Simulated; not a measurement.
AlP, space group P6_3mc (No. 186), a = 3.863 Å, b = 3.863 Å, c = 6.341 Å, α = 90.00°, β = 90.00°, γ = 120.00°

```json
{"site": "Al", "Wyckoff": "2b", "x": "0.3333", "y": "0.6667", "z": "0.0001"}
{"site": "P", "Wyckoff": "2b", "x": "0.3333", "y": "0.6667", "z": "0.3749"}
```

The structure is a calculation's input; it may be strained or unrelaxed.

> Describe the coordination of Al.

AlP4: an essentially ideal tetrahedron (coordination number 4, S = 0.00; next best see-saw, S = 9.7). Bonds: 3 × Al–P 2.37 Å and 1 × Al–P 2.38 Å. The next neighbour, not counted, lies at 3.86 Å.

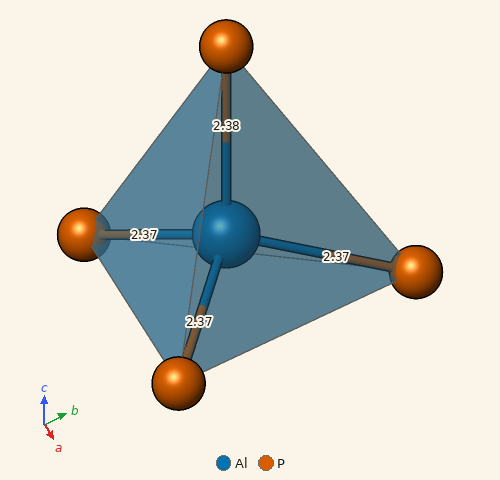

The polyhedron about Al. The shape measure S (0 to 100) is the computed least-squares distance from an ideal polyhedron; S = 0 means ideal.

The PBE single point behind this (4 atoms in its input) took 4.4 s of wall time on one thread (processor not recorded). The program was a development build.
